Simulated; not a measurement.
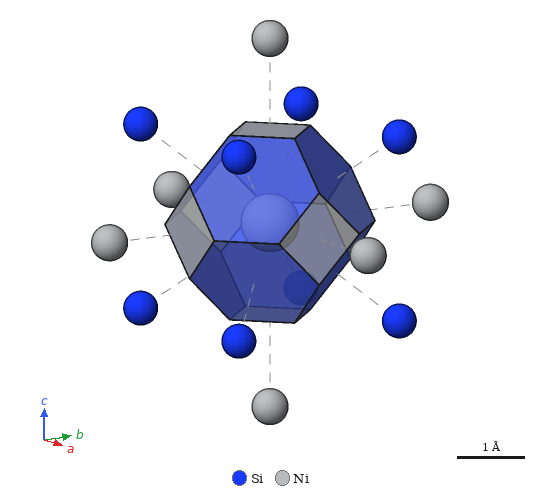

Voronoi–Dirichlet polyhedron, computed geometrically; every face belongs to one neighbour and no atomic radii are used. Central atom: Ni (1a) in SiNi; faces take the colour of the neighbour behind them. Origin: coordinates from a relaxation with the program, DFT PBE, scalar-relativistic, plane waves, PAW.

SiNi, space group Pm-3m (No. 221), a = 2.838 Å, b = 2.838 Å, c = 2.838 Å, α = 90.00°, β = 90.00°, γ = 90.00°

| site | Wyckoff | x | y | z |
| --- | --- | --- | --- | --- |
| Si | 1b | 0.5000 | 0.5000 | 0.5000 |
| Ni | 1a | 0.0000 | 0.0000 | 0.0000 |

### What is the volume of this Voronoi cell?

11.4 Å³, equal to the mean volume per atom.

### Which neighbours share a face with the central atom?

8 Si (79 % of the solid angle) and 6 Ni (21 % of the solid angle).

### Give the Voronoi index ⟨n3,n4,n5,n6,…⟩ (numbers of faces with 3, 4, 5, 6 … edges).

14 faces, index ⟨0,6,0,8⟩: a truncated octahedron, as in the body-centred cubic structure.

The PBE cell relaxation behind this (8 atoms in its input) took 23 s on one thread of Intel Xeon Platinum 8488C (Sapphire Rapids), with a peak memory of 0.49 GiB. The host was shared, so the time is rough. The program was a development build.
